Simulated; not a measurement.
Run report: Al$_{6}$H, single-point calculation

System: Al$_{6}$H (slab, 14 atoms in the cell).
Method: DFT PBE, scalar-relativistic, plane waves, PAW, PAW set soft_1, no spin polarisation.

The structure derives from an entry of the Crystallography Open Database.

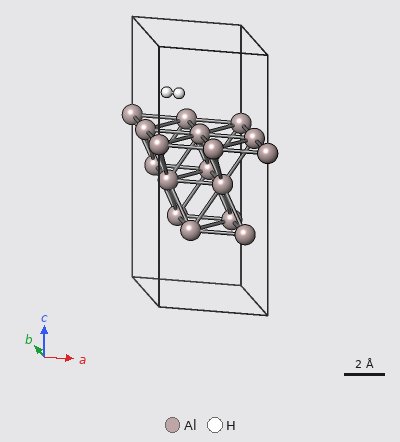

Figure 1. The structure as given in the input (ball-and-stick view of the cell of the calculation, with the vacuum cut short, seen slightly off an axis). An atom can appear more than once, as a periodic image.

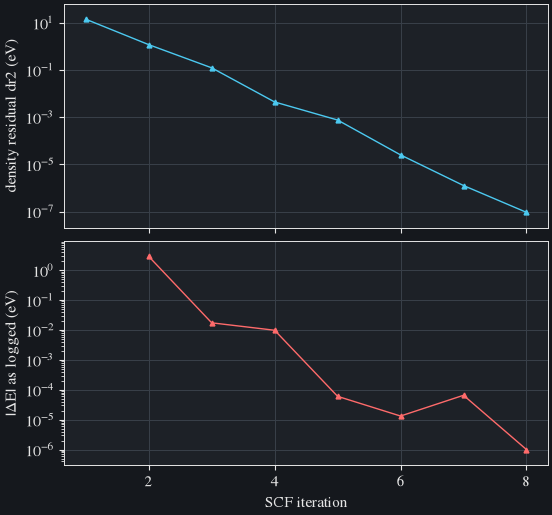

Figure 2. Convergence of the self-consistent field: density residual dr2 and size of the energy change against the SCF iteration. The residual falls at every step.

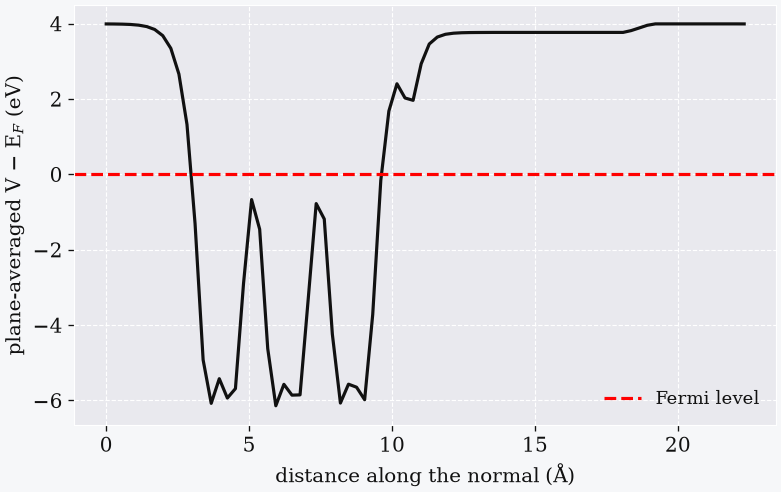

Figure 3. Plane average of the electrostatic potential energy of an electron across the cell, from the Fermi level. The vacuum level lies 3.77 eV above the Fermi level on the upper side and 3.99 eV on the lower.

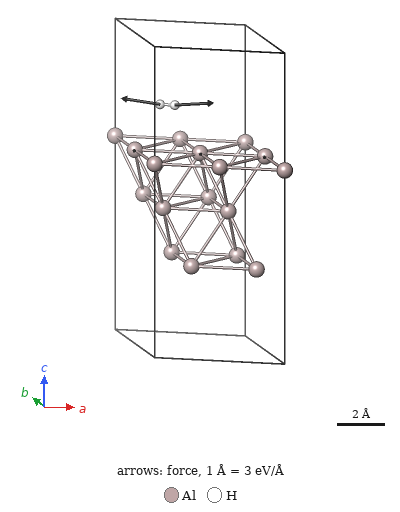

Figure 4. Forces on the atoms as black arrows (ball-and-stick view of the cell of the calculation, with the vacuum cut short, seen slightly off an axis); the smallest are left out. The largest act on H13, H14 (5.21 eV/Å). Atoms are counted from 1 in the order of the input and aren't labelled in the picture. The geometry is not a stationary point of this energy.

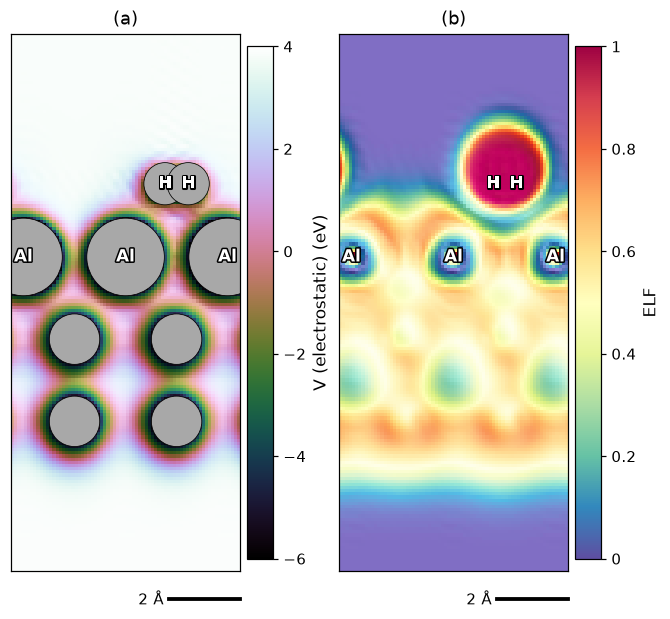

Figure 5. (a) electrostatic potential (local pseudopotential plus Hartree) felt by an electron; (b) ELF on the (010) plane of the calculation cell, a cut from vacuum to vacuum. Grey discs, where drawn, cover atomic cores. Al–Al (2.86 Å): the ELF peaks at about 0.65 between the atoms. The fields are those of the smooth PAW valence density.

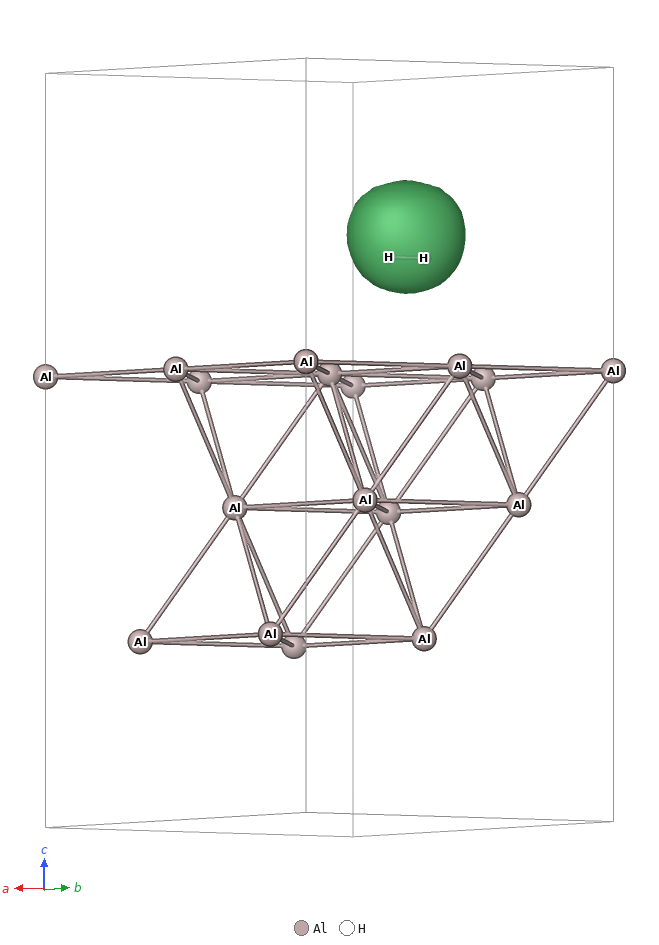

Figure 6. Isosurface of the electron localisation function at 0.85 (green), seen at an oblique angle. Core shells and regions of very low density are left out. Sticks mark near contacts. Values along some short contacts: H–H (0.65 Å): the ELF peaks at about 1 between the atoms (a covalent bond by its length). Al–Al (2.83 Å): the ELF peaks at about 0.65 between the atoms.

The input and output of the run follow.

## Input file
```yaml
crystal:
  lattice:
    - [5.7135165837, 0.0, 0.0]
    - [-2.8567582918, 4.9480505064, 0.0]
    - [0.0, 0.0, 22.601378209]
  atoms:
    - { symbol: Al, position: [0.3333333333, 0.1666666667, 0.1769803577] }
    - { symbol: Al, position: [0.3333333333, 0.6666666667, 0.1769803577] }
    - { symbol: Al, position: [0.8333333333, 0.1666666667, 0.1769803577] }
    - { symbol: Al, position: [0.8333333333, 0.6666666667, 0.1769803577] }
    - { symbol: Al, position: [0.1666666667, 0.3333333333, 0.2787759109] }
    - { symbol: Al, position: [0.1666666667, 0.8333333333, 0.2787759109] }
    - { symbol: Al, position: [0.6666666667, 0.3333333333, 0.2787759109] }
    - { symbol: Al, position: [0.6666666667, 0.8333333333, 0.2787759109] }
    - { symbol: Al, position: [0.0, 0.0, 0.380568748] }
    - { symbol: Al, position: [0.0, 0.5, 0.380568748] }
    - { symbol: Al, position: [0.5, 0.0, 0.380568748] }
    - { symbol: Al, position: [0.5, 0.5, 0.380568748] }
    - { symbol: H, position: [0.1931173437, 0.5, 0.4712711814] }
    - { symbol: H, position: [0.3068826563, 0.5, 0.4712711814] }
basis:
  ecutwfc: 420
kpoints:
  mp_grid: { grid: [6, 6, 1] }
hamiltonian:
  xc: pbe
  pseudopotentials: { kind: paw, paw: { folder: soft_1 } }
scf:
  occupations: { method: gaussian, width: 0.1 }
output:
  forces: true
  eigenvalues: true
  write_density: true
  write_potential: true
  elf: true
  volumetric_format: npy
efield:
  axis: 3
  dipole_correction: true
  ramp_width: 0.04
```

Launch command:
```bash
dft run input.yaml --threads 1 --pin off --max-ram 3072MiB --backend cpu --events-out ev --progress --plain --runs-dir out
```

## Output
```
Engine: dft, aarch64-unknown-linux-gnu
Pseudopotentials: kind: paw
Pseudopotential: Al, paw, valence charge 3, recommended cutoff 420 eV (normal), [file]
Pseudopotential: H, paw, valence charge 1, recommended cutoff 420 eV (normal), [file]
Functional definition: PBE
  parameter kappa = 0.804
  parameter beta = 0.06672455060314922
  exchange = pbe_x(kappa = kappa, mu = beta*pi^2/3)
  correlation = pbe_c(beta = beta)
Crystal: 14 atoms, lattice volume = 638.958 Å³
Basis set: ecut = 420 eV, 12591 PW (Γ), exchange–correlation on 80×80×320 points (8 copies of the dense FFT grid, shifted against one another)
Bands: 33, of which v1, the nominal top of the filled ones, is band 19 counted from 1 (18 counted from 0)
Symmetry: 2 space group operations
Space group: Cm (ITA 8), of the structure as read, at distance tolerance 8.6e-5 Å
k-points: 13 of 36 (time reversal used)
Non-local potential: Al, projectors of the file, l = 0: 2, l = 1: 2, l = 2: 1
Non-local potential: H, projectors of the file, l = 0: 2, l = 1: 1
PAW form: soft (Blöchl's): semilocal exchange-correlation on the pseudo side does not see the compensation charge
PAW one-centre angular grid: Al, 110 points (default); XC on 64 Gauss nodes
PAW one-centre angular grid: H, 110 points (default); XC on 64 Gauss nodes
Initial wavefunctions: pseudopotential atomic-orbital guess
Functional: x = pbe(κ = 0.804, μ = 0.2195149727645171), c = pbe(β = 0.06672455060314922)
SCF iter   1: F=—  HF=-6481.143963 eV  |F-HF|=—  |Δ(HF+E_count)|=         —  Δρ=2.64e-2  dr2=1.41e1  ethr=3.10e-3  p=0.000 e·Å  D=2.83e-7 V/Å  ΔV_dip=-0.00 eV  dr2_dipole=6.48e-3  V_vac-E_F(+/−)=6.48/6.48 eV  ⟨swp⟩=8.2  Hψ=2820  notcnv=0  defer=3
efield: sawtooth ramp at fractional position 0.8041 (placed from the atoms, in the widest stretch of the axis that holds none; the zero of the levels goes with the place), width 0.0400; the density the first Hamiltonian is built on has a dipole p = 0.000 e·Å; the dipole correction subtracts the counter field D = 2.83e-7 V/Å, which shifts the + side's vacuum level by -0.00 eV against the − side's; the planar-averaged density in the ramp window peaks in size at 1.1e-6 e/Å³
preconditioner: auto → LDOS  [metal: Δε(μ)=0.042 eV  Ē_g=6.911 eV  σ=0.100 eV  W_gap=0.22  n_scr=66 (ndim 8)  ℏωp=9.1 eV  f_vac=0.527  D(μ)=6.74/eV (n_scr^D=26)  β→1.0]
SCF iter   2: F=—  HF=-6478.241286 eV  |F-HF|=—  |Δ(HF+E_count)|=    2.90e0  Δρ=8.66e-3  dr2=1.18e0  ethr=3.10e-3  p=-0.006 e·Å  D=-1.60e-3 V/Å  ΔV_dip=0.04 eV  dr2_dipole=7.86e-2  V_vac-E_F(+/−)=3.64/3.60 eV  ⟨swp⟩=4.5  Hψ=1098  notcnv=0  defer=81
SCF iter   3: F=—  HF=-6478.223929 eV  |F-HF|=—  |Δ(HF+E_count)|=   1.74e-2  Δρ=1.58e-3  dr2=1.23e-1  ethr=3.10e-3  p=0.031 e·Å  D=8.75e-3 V/Å  ΔV_dip=-0.20 eV  dr2_dipole=3.32e-3  V_vac-E_F(+/−)=3.99/4.19 eV  ⟨swp⟩=3.1  Hψ=709  notcnv=0  defer=81
SCF iter   4: F=—  HF=-6478.214117 eV  |F-HF|=—  |Δ(HF+E_count)|=   9.81e-3  Δρ=3.53e-4  dr2=4.40e-3  ethr=3.25e-4  p=0.030 e·Å  D=8.45e-3 V/Å  ΔV_dip=-0.19 eV  dr2_dipole=9.38e-4  V_vac-E_F(+/−)=3.83/4.02 eV  ⟨swp⟩=3.2  Hψ=648  notcnv=0  defer=67
SCF iter   5: F=—  HF=-6478.214057 eV  |F-HF|=—  |Δ(HF+E_count)|=   6.03e-5  Δρ=1.30e-4  dr2=7.56e-4  ethr=1.16e-5  p=0.034 e·Å  D=9.75e-3 V/Å  ΔV_dip=-0.22 eV  dr2_dipole=1.43e-4  V_vac-E_F(+/−)=3.77/4.00 eV  ⟨swp⟩=2.3  Hψ=622  notcnv=0  defer=67
SCF iter   6: F=—  HF=-6478.214044 eV  |F-HF|=—  |Δ(HF+E_count)|=   1.32e-5  Δρ=3.94e-5  dr2=2.52e-5  ethr=1.99e-6  p=0.035 e·Å  D=9.88e-3 V/Å  ΔV_dip=-0.22 eV  dr2_dipole=3.26e-7  V_vac-E_F(+/−)=3.77/3.99 eV  ⟨swp⟩=2.5  Hψ=566  notcnv=0  defer=67
SCF iter   7: F=—  HF=-6478.213978 eV  |F-HF|=—  |Δ(HF+E_count)|=   6.54e-5  Δρ=9.49e-6  dr2=1.27e-6  ethr=6.64e-8  p=0.035 e·Å  D=1.00e-2 V/Å  ΔV_dip=-0.23 eV  dr2_dipole=1.15e-7  V_vac-E_F(+/−)=3.77/3.99 eV  ⟨swp⟩=2.2  Hψ=653  notcnv=0  defer=67
SCF iter   8: F=-6478.213979 eV  HF=-6478.213979 eV  |F-HF|=1.13e-7  |Δ(HF+E_count)|=   9.98e-7  Δρ=2.32e-6  dr2=9.30e-8  ethr=2.63e-10  p=0.035 e·Å  D=1.00e-2 V/Å  ΔV_dip=-0.23 eV  dr2_dipole=2.55e-9  V_vac-E_F(+/−)=3.77/3.99 eV  ⟨swp⟩=32.3  Hψ=5132  notcnv=0
SCF 1 converged in 8 iterations: F = -6478.213979 eV  dr2 = 9.30e-8
  greatest PAW one-centre occupation: 0.472 electrons in one spin orbital (limit 2), on the Al atom at site 11 (counted from 0), in its partial waves of l = 0
WARN: The input density's exchange-correlation potential varies sharply where the density is thin. Do not read a vacuum level from v_tot or v_xc, or from such a field of the output density. On a cell that repeats whose density bears no net charge and no dipole along the vacuum's axis use v_es (v_loc + v_h of the components); under efield.dipole_correction with no amplitude use v_es + v_field, which holds any external_charges[].barrier, or the levels of the report's work_function block, which leave it out; under a non-zero efield.amplitude the vacuum is tilted and has no level; on a cell that repeats and bears such a dipole with no correction it is tilted too, and efield.dipole_correction with no amplitude gives each side of its ramp a level where efield: is served; in a cell that repeats whose density bears a net charge (total_charge, or a fill off its count) it is curved and has none; of a slab under crystal.periodic whose density bears no net charge use v_es, which has a level on each side, short of where the two are joined; of another it falls or rises all the way out and has none; of a slab beside external_charges read slab_vacuum_level instead, which it has where they leave it neutral. The grid or the basis barely resolves most such structure, and the values can differ between equally converged runs; as a rule a tighter scf.convergence.dr2_threshold does not remove it. Where the density itself ripples (under the LDA too) a higher basis.ecutwfc lessens it. The files hold the spikes' plane waves up to the density's cutoff. Files: v_tot and the like, and their columns of v_z.tsv (output.write_potential); v_xc and the like, and their columns of v_comp_z.tsv (output.write_potential_components); where files of the output density stand in their place, no point of their own thin density is over the threshold below, and this is of outcome.potential() and, of a run that writes arrays (npy), the arrays of these names. Measured: with its Gaussian average of σ = 0.25 Å subtracted twice, the exchange-correlation potential is over 0.1 eV at 496 of the grid points where the equally averaged density (valence and model cores) is under 1e-3 e/Å³, and 0.162 eV at the most among them, at an averaged density of 2.6e-8 e/Å³. See output.write_potential in the manual, Limitations
SCF converged after 8 iterations
Free energy (F): -6478.213979 eV
Harris-Foulkes:  -6478.213979 eV  (|F-HF|=1.13e-7)
Internal energy: -6478.178811 eV  (E = F + TS)
E sigma→0 (E₀):  -6478.196395 eV
Entropy (-TS):   -0.035168 eV (-2.512 meV/atom)
Fermi energy:    -0.122866 eV
Dipole field:    D = 0.009999 V/Å  (p = 0.035307 e·Å, saw-weighted, corrected)
Work function:   Φ+ = 3.7662 eV   Φ− = 3.9922 eV
Levels:          The Fermi level and band energies are counted from a zero that moves with the ramp; work functions are not
--- Per-component energies (eV) ---
  E_band       = -166.909068
  E_kinetic    = 288.124645
  E_local      = -7788.637018  (includes V_loc(G=0)·N_el)
  E_nonlocal   = 123.501993
  E_hartree    = 3808.763394
  E_xc         = -463.338241
  E_vxc        = -363.770482  (∫ρ·V_xc dr)
  E_paw        = -5634.343961  (= ΣΔE_a)
  E_vpaw       = -43.953821  (= ΣTr[D̂ρ^β])
  E_aug_tail   = -0.002616  (compensation charges beyond the density's cutoff)
  E_efield     = 0.000177  (sawtooth field / dipole correction)
  E_vefield    = 0.302799  (∫n·V_field dr)
  E_ewald      = 3187.752814
  E_smearing   = -0.035168  (= −TS)
  E_closure    = -0.000000  (closes the sum)
  Σ components = -6478.213979   (vs F -6478.213979, Δ=0.00e0)
--- Forces (eV/Å), atoms counted from 1 ---
  atom   1  Al     0.01432404    -0.03863486    -0.04135829
  atom   2  Al     0.00000000     0.01584735    -0.05287487
  atom   3  Al    -0.01432404    -0.03863486    -0.04135829
  atom   4  Al     0.00000000     0.06573673    -0.04798443
  atom   5  Al     0.00000000     0.03364910    -0.03500886
  atom   6  Al    -0.01774458     0.00180529    -0.03406243
  atom   7  Al     0.00000000     0.03114769     0.04588684
  atom   8  Al     0.01774458     0.00180529    -0.03406243
  atom   9  Al    -0.00000000    -0.00733810    -0.03972674
  atom  10  Al    -0.20824003    -0.00322591    -0.37946008
  atom  11  Al    -0.00000000    -0.00006543    -0.06158712
  atom  12  Al     0.20824003    -0.00322591    -0.37946008
  atom  13  H     -5.18034536    -0.02943231     0.55057521
  atom  14  H      5.18034536    -0.02943231     0.55057521
  max |Σ_I F_I| component: 9.36e-5 eV/Å
--- Band table (eV; the first three rows and the last of 13) ---
  k-point 0: bands = ["-10.6913", "-9.2557", "-8.2547", "-6.0125", "-4.7964", "-4.7938", "-4.7874", "-4.7636", "-4.7621", "-4.7368", "-3.3915", "-3.3899", "-3.3696", "-2.9712", "-2.8738", "-2.8406", "-2.7254", "-0.6551", "-0.5035", "-0.4755", "-0.2982", "-0.2648", "-0.2195", "0.7325", "2.1178", "2.3990", "2.4628", "2.4722", "2.5057", "2.5158", "3.3244", "3.4570", "4.3541"]
  k-point 1: bands = ["-10.5258", "-9.1373", "-8.2036", "-6.5368", "-5.8795", "-5.5800", "-5.5544", "-4.8530", "-3.9602", "-3.9092", "-3.6770", "-3.6684", "-2.8569", "-2.7684", "-2.0742", "-2.0375", "-1.9616", "-1.2137", "-1.0788", "-0.9115", "0.5548", "0.6237", "0.6653", "1.0111", "1.5883", "1.6381", "1.8563", "3.0845", "3.2767", "3.5439", "3.6228", "3.7641", "3.8721"]
  k-point 2: bands = ["-10.0330", "-8.8814", "-8.0930", "-7.8674", "-6.2851", "-6.0633", "-6.0450", "-5.4155", "-4.4243", "-4.3581", "-3.5964", "-2.4166", "-2.3756", "-2.2837", "-1.6893", "-1.5575", "-0.6900", "-0.5454", "-0.4943", "-0.1558", "0.9087", "1.0309", "1.2484", "1.3843", "1.5101", "1.6835", "2.1891", "2.2473", "3.0210", "3.1755", "3.3036", "3.6609", "3.9384"]
  k-point 12: bands = ["-9.5491", "-8.8075", "-8.4224", "-7.6601", "-7.4773", "-6.7348", "-5.8082", "-4.9881", "-4.6109", "-4.0507", "-3.1503", "-2.9888", "-2.7301", "-1.9493", "-1.1370", "-1.0439", "-0.9191", "-0.2810", "-0.0815", "0.2594", "0.9486", "1.0293", "1.5172", "1.7233", "1.8135", "1.9691", "2.4070", "2.6659", "2.9522", "3.2539", "3.5385", "3.7637", "3.9970"]
```

## Summary

```json
{"quantity": "outcome", "value": "converged"}
{"quantity": "electrons treated", "value": "38"}
{"quantity": "free energy", "value": "−6478.2140 eV"}
{"quantity": "work function, top face", "value": "3.77 eV"}
{"quantity": "work function, bottom face", "value": "3.99 eV"}
{"quantity": "Fermi energy", "value": "−0.123 eV"}
{"quantity": "gap on the k-point mesh", "value": "none (metallic)"}
{"quantity": "work function (upper face)", "value": "3.77 eV"}
{"quantity": "largest force (length of the vector)", "value": "5.210 eV/Å"}
{"quantity": "hardware", "value": "1 thread of Arm Neoverse V2, 24 GiB of memory available, shared host"}
{"quantity": "wall time", "value": "32 s"}
{"quantity": "peak memory", "value": "0.67 GiB"}
```

Warnings of the run: the exchange-correlation potential is rough where the density is thin.
